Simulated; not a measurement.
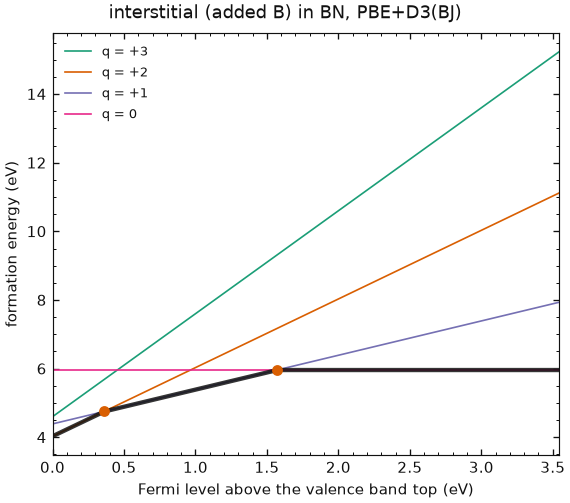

Computed with an electronic-structure code: charge states of a point defect in a periodic supercell, each relaxed, energies over the elements' standard states with the Fermi level at the host's valence band top, point-charge and potential alignment terms added, no band filling term, levels over that top; plane waves with PAW datasets; energies extrapolated to zero smearing. Level: PBE with D3(BJ), allowed.

- host atoms in supercell: 24
- wave cutoff: 420 eV
- k mesh: 2×2×2
- occupations: Gaussian
- smearing width: 0.01 eV
- k shift: (0.5, 0.5, 0.5) (mesh steps)
- start displacement: 0.06 Å
- defect kind: interstitial
- removed element: none
- added element: B
- defect place: (0.3125, 0.3333, 0.1875) (fraction of the host cell vector)
- host gap: 3.544 eV
- static dielectric xx yy zz: (6.53, 2.98, 6.55)

Cell as given: a = 3.982 Å, b = 2.505 Å, c = 3.567 Å, α = 79.87°, β = 38.27°, γ = 61.87°; 2 atoms.

Caption: Formation energy of each charge state against the Fermi level for interstitial (added B) in BN. The thick line follows the lowest charge state; the axis spans the host's computed gap.

The stable charge changes at 0.36 eV (+2/+1) and 1.57 eV (+1/0) above the valence band top. Of the charges run, the lowest is +2 at the valence band top, 0 at mid-gap and 0 at the conduction band bottom, 3.54 eV higher. With the Fermi level at mid-gap the formation energy is 6.0 eV against the elements' standard states.

Limits of the calculation: a crossing between the sampled k points may be missed; charged cell in a neutralising background; coarse k mesh; potential alignment in doubt; random start near the defect, other minima possible; small supercell.

Wall-clock times: PBE+D3(BJ) single point (24 atoms), 1.3 s; PBE+D3(BJ) relaxation (4 runs, 25 atoms), 11 s to 1.7 min each. They ran on 4 threads of Arm Neoverse V2. Launch command: `dft run input.yaml --threads 4 --pin off --max-ram 10240MiB --backend cpu --events-out ev --progress --plain --runs-dir out`. Each time covers all that its run computed. The machines were shared with other jobs. The program was a development build.
